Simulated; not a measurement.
System: rocksalt RbBr, space group Fm-3m (No. 225), 2 atoms in the primitive cell, in a cell relaxed beforehand; cubic a = 6.923 Å. Here the cell is stretched along z by ±0.5 %, with x and y held, and the atoms are carried along without relaxing. r2SCAN, built-in PAW set, no spin polarisation, no spin-orbit coupling, 6×6×6 k mesh, 500 eV cutoff, fixed occupations.

Unstrained, the conduction levels that are followed lie 4.89 eV (Γ) and 6.09 eV (X) above the valence top at Γ.

Q: How will the band edges respond?

A: For each 1 % of strain: −26 meV at Γ, +19 meV at X [001] and +5 meV at X [100]/[010]. For the X levels E[001] − E[100] = Ξu (εzz − εxx), and the splitting is +15 meV for 1 %, so Ξu = 1.5 eV. The threefold valence top splits at 11 meV for each 1 % of strain; under tension the single level lies below the pair. With E(single) − E(pair) = 3b (εzz − εxx), b = −0.36 eV.

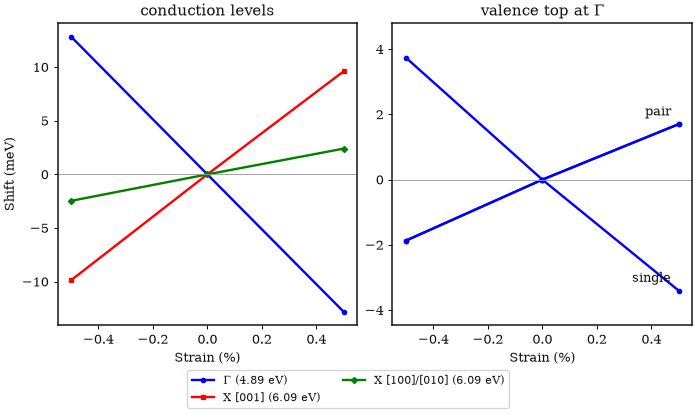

Shifts of the lowest conduction level at the points named, against the centre of the valence top at Γ (unstrained energies in the legend), and the splitting of that top about its centre. Directions are on the cubic axes.

Spin-orbit coupling is left out, which matters for Br. The PAW data sets were made with another functional. LDA, GGA and most meta-GGA functionals understate gaps. Spin-orbit coupling, left out here, splits this threefold top even without strain.

Timing: 3 timed runs behind this (inputs of 2 atoms) needed 4.4 to 7 s of wall time each, on one thread of Arm Neoverse V2. Launch command: `dft run input.yaml --threads 1 --pin off --max-ram 3072MiB --backend cpu --events-out ev --progress --plain --runs-dir out`. The hosts were shared, and the program was a development build.
